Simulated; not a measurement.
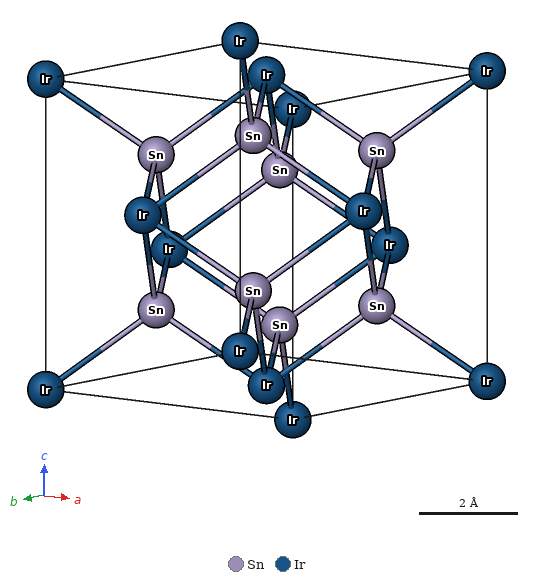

Normal modes of crystalline Sn2Ir, at the zone centre. Style: ball-and-stick. Shown: the conventional cell (4 times the calculation's cell), from a free direction. Lengths and directions refer to the drawn axes.

All numbers below come from an electronic-structure code, DFT PBE, scalar-relativistic, plane waves, PAW. Settings: plane-wave cutoff 420 eV; k-point mesh 12 × 12 × 12; occupations fermi dirac; smearing width 0.15 eV; no spin polarisation.

The frequencies depend somewhat on the k-mesh and the smearing.

Question: Which optical modes does it have, at what frequencies, and is it stable there?

Answer: The calculation's cell holds 3 atoms, so there are 6 optical modes, in 2 levels. The optical modes span T₁u + T₂g. No level is unstable.

```
level  symmetry  frequency (cm⁻¹)         activity
    1       T₁u               134  infrared-active
    2       T₂g               141     Raman-active
```

In this calculation the crystal has no gap, so free carriers would screen its infrared response.

The displacement patterns (one member of each degenerate set):

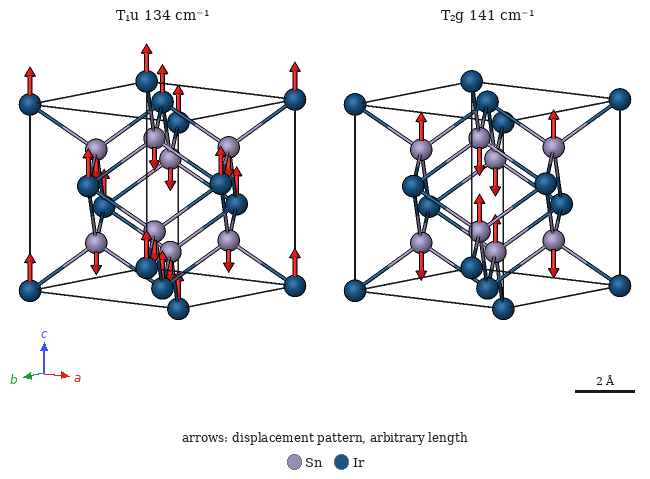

Timing: the PBE phonon run behind this took 6.9 min of wall time on one thread of Intel Xeon 6975P-C (Granite Rapids), with a peak memory of 1.9 GiB. Command: `dft run input.yaml --threads 1 --pin off --max-ram 2560MiB --backend cpu --events-out ev --progress --plain --runs-dir out`. The host was shared, so the time is rough. The program was a development build.
